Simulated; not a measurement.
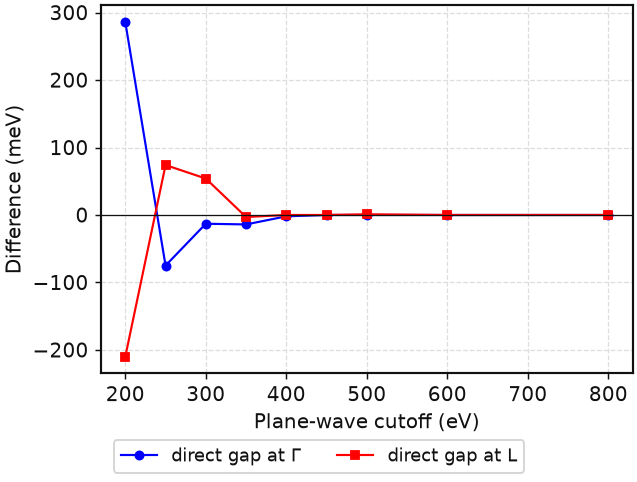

Gaps of rocksalt NaF, space group Fm-3m, 2 atoms in the primitive cell (cubic a = 4.640 Å) as the plane-wave cutoff is raised, all else fixed. The plot shows differences from the last run. Method: PBE, built-in PAW, no spin polarisation, no spin-orbit coupling, 8×8×8 k mesh, Gaussian smearing of 0.05 eV.

> Which plane-wave cutoff is enough for 10 meV?

The direct gap at Γ starts +286 meV from the last run and stays within 10 meV of it from 400 eV on. The direct gap at L starts −210 meV from the last run and stays within 10 meV of it from 350 eV on.

| plane-wave cutoff | direct gap at Γ (eV) | direct gap at L (eV) |
| --- | --- | --- |
| 200 eV | 6.581 | 10.806 |
| 250 eV | 6.220 | 11.090 |
| 300 eV | 6.282 | 11.070 |
| 350 eV | 6.281 | 11.013 |
| 400 eV | 6.293 | 11.016 |
| 450 eV | 6.295 | 11.016 |
| 500 eV | 6.295 | 11.017 |
| 600 eV | 6.295 | 11.016 |
| 800 eV | 6.295 | 11.016 |

LDA, GGA and most meta-GGA functionals understate gaps.

Cost: 9 timed runs behind this took 0.34 to 0.84 s of wall time each (median 0.46 s), on 2 threads of Arm Neoverse V1. Launch command: `dft run input.yaml --threads 2 --pin off --max-ram 5632MiB --backend cpu --events-out ev --progress --plain --runs-dir out`. The hosts were shared, and the program was a development build.
